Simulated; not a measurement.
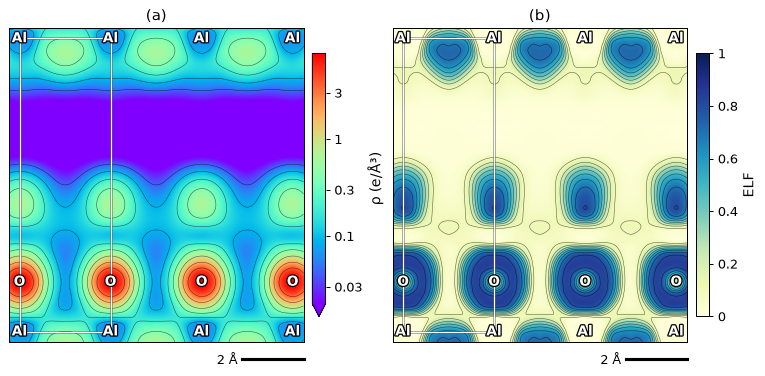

Figure. Al2O3. (a) valence electron density; (b) electron localisation function on the (100) plane of the conventional cell.

Space group Pm; a cell that goes back to a database of computed crystals (as listed there, or changed since), not necessarily the ambient phase; not relaxed (largest force 1.8 eV/Å).

Method: DFT LDA, scalar-relativistic, plane waves, PAW.

Core electrons are frozen (PAW), and the valence fields are smoothed inside the atomic spheres.

Q: What do the fields say about this system?

A: Atoms in the plane: Al and O. Atoms just off the plane (Al, 0.5 Å away and O, 0.9 Å away) can leave unmarked features too. Al–O (1.62 Å): ρ is about 1 e/Å³ halfway; the ELF peaks at about 0.85 in the valence shell of O, 0.7 Å from its nucleus, and is about 0.80 at the midpoint. Between the atoms the lowest density in this plane is 0.004 e/Å³.

Q: Does the calculation make it a metal, or give it a gap?

A: It is gapped, with a Kohn–Sham gap of 3.5 eV at the computed k-points, an upper bound to the gap of this method.

Timing: the LDA single point behind this (10 atoms in its input) took 6.4 s of wall time on 2 threads of Intel Xeon Platinum 8488C (Sapphire Rapids), with a peak memory of 0.47 GiB. The host was shared, and the program was a development build.
